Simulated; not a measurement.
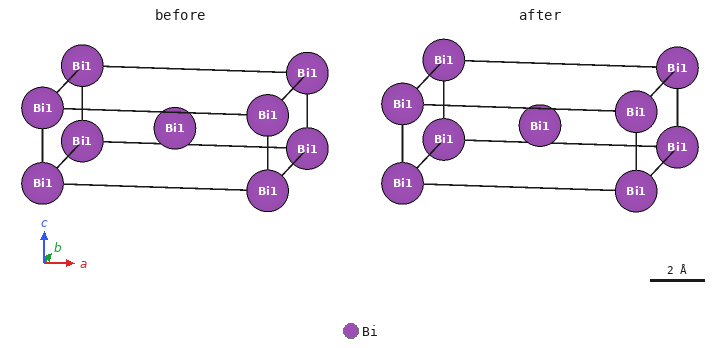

Left: a symmetric starting cell of Bi. Right: the same structure after one change, at the same scale. Style: spheres-only. Shown: the conventional cell (2 times the calculation's cell), slightly off an axis. Lengths and directions refer to the drawn axes.

Level of theory: DFT PBEsol, scalar-relativistic, plane waves, PAW. (plane-wave cutoff 420 eV; k-point mesh 16 × 16 × 16; occupations gaussian; smearing width 0.1 eV; no spin polarisation)

Q: What was changed?

A: The cell is strained by +5.3 % along c and +3.8 % across it (volume +13.5 %), the atoms keeping their fractional coordinates. No relaxation follows. The starting cell wasn't computed here and needn't be at equilibrium, so the pressure needn't be due to the change alone.

Q: And its effect?

A: Among the bonded contacts that change: Bi–Bi 2.861 → 3.013 Å. The space group stays I4/mmm (No. 139). The pressure is −1.2 GPa (not all of it need come from the change, since the unchanged cell can be under pressure at this level too). The principal stresses (compression positive) are −3.4 GPa along c and −0.1 GPa across it. All forces vanish by symmetry.

Time and hardware: the PBEsol single point behind this took 14 s of wall time on one thread (processor not recorded). The program was a development build.
